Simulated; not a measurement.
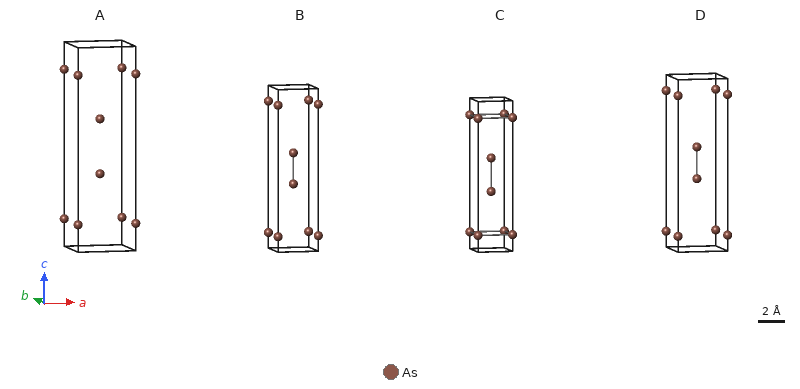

4 geometries from one relaxation of crystalline As (set up in I4/mmm) (coarse preliminary run), in shuffled order. Style: ball-and-stick. Shown: the conventional cell (2 times the calculation's cell), slightly off an axis. Lengths and directions refer to the drawn axes.

Case: 4 of 4 Ca taken out, relaxed.

Computed with DFT PBE, scalar-relativistic, plane waves, PAW. (plane-wave cutoff 420 eV; k-point mesh 6 × 6 × 6; occupations gaussian; smearing width 0.1 eV; no spin polarisation; cell and atoms relaxed; force threshold 0.0325 eV/Å; at most 70 steps)

> Put them in the order of the run, from the start to the converged end.

A, D, B, C. They are steps 0, 4, 9, 17, at +6.738 eV per cell of the calculation, +2.435 eV per cell of the calculation, +0.908 eV per cell of the calculation relative to the last. The energy falls by 6.738 eV per cell of the calculation in 15 accepted moves (17 points after the start). The largest force component goes from 0.39 to 0.0053 eV/Å. The pressure goes from −3.62 to 0.01 GPa. The line search rejected the trial step at point 13 of the run, counted from 0. The SCF was repeated once at an unchanged geometry on a basis and grid sized afresh for the cell, which shifted the energy by 1.7 meV per cell of the calculation at most. The largest moves relative to the cell, 0.27 Å, are those of As atoms. The drawn cell changes as follows: a = b 4.576 → 2.735 Å (−40.2 %), c 15.847 → 11.676 Å (−26.3 %); the volume changes by −73.7 %. Among the contacts that change: As–As 4.576 → 2.735 Å, As–As 4.255 → 2.602 Å. New near contacts form: As–As (4.25 → 2.60 Å). The space group stays I4/mmm (No. 139). Cost: 47 s on 2 threads of Arm Neoverse V1, with other jobs on the host, peak memory 0.43 GiB.
